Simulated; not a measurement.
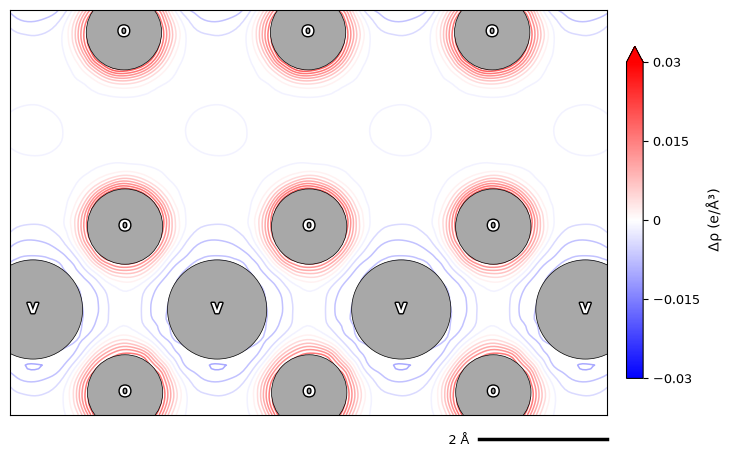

VO2. Difference of the valence pseudo-densities of two functionals at the same geometry, on the (101) plane of the calculation cell: one of LDA and PBE less the other.

Both computed with an electronic-structure code (plane waves, PAW), on the same k-point mesh. Grey discs cover the atomic cores.

```
CELL_PARAMETERS angstrom
2.48596 -1.43564 -0.02697
2.48596 1.43564 -0.02697
-1.58808 0.00000 4.55717
ATOMIC_POSITIONS crystal
V 0.00000 0.00000 0.00000
O 0.73896 0.73896 0.21937
O 0.26104 0.26104 0.78063
```

Q: Which was subtracted from which, and what does the map show?

A: It is PBE less LDA. Against LDA, PBE gives less density around V (−0.006 e/Å³ on average at 1.1 Å from the nucleus), more density around O (+0.008 e/Å³ on average at 0.7 Å from the nucleus) and a change of −0.006 e/Å³ at the midpoint of V–O.

Cost: of two timed runs behind this (inputs of 3 atoms), the shorter needed 3.8 min of wall time and the longer 7.3 min, on one thread of Arm Neoverse V2 or Intel Xeon at 2.5 GHz (Skylake/Cascade Lake). The hosts were shared with other jobs. The program was a development build.
